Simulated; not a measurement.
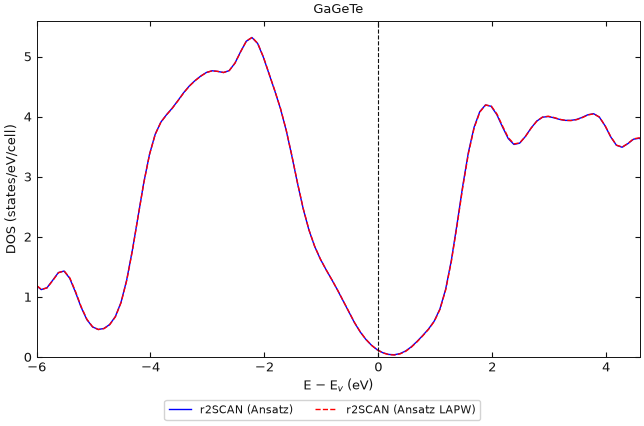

Total densities of states of GaGeTe, space group R-3m, 6 atoms in the primitive cell (a = 4.072 Å, c = 36.015 Å (hexagonal axes)), by two bases with one functional on the same cell. The DOS curves are built from the levels of the k mesh with Gaussians 0.55 eV wide, which also blur the band edges; ripples of that width can come from the mesh. Each is counted from its own valence-band top.

Q: What changes from one basis to the other?

A: r2SCAN gives a gap of 0.60 eV and r2SCAN (LAPW) gives a gap of 0.60 eV.

Settings. r2SCAN: built-in PAW, no spin polarisation, no spin-orbit coupling, 8×8×8 k mesh, 500 eV cutoff, Fermi-Dirac smearing of 0.05 eV. r2SCAN (LAPW): all-electron LAPW, no spin polarisation, no spin-orbit coupling, 8×8×8 k mesh, Fermi-Dirac smearing of 0.05 eV.

Gaps are the smallest over all k points computed. Spin-orbit coupling is left out, which matters for Te and Ge. LDA, GGA and most meta-GGA functionals understate gaps. The cell is a database's computed one. r2SCAN: the PAW data sets were made with another functional.

Run times: of two timed runs behind this (r2SCAN band structure; inputs of 6 atoms), the shorter took 23 s of wall time and the longer 61 s, on 2 to 4 threads of AMD EPYC 7R43 (Zen 3) or AMD EPYC 9R45 (Zen 5). The hosts were shared with other jobs. The program was a development build.
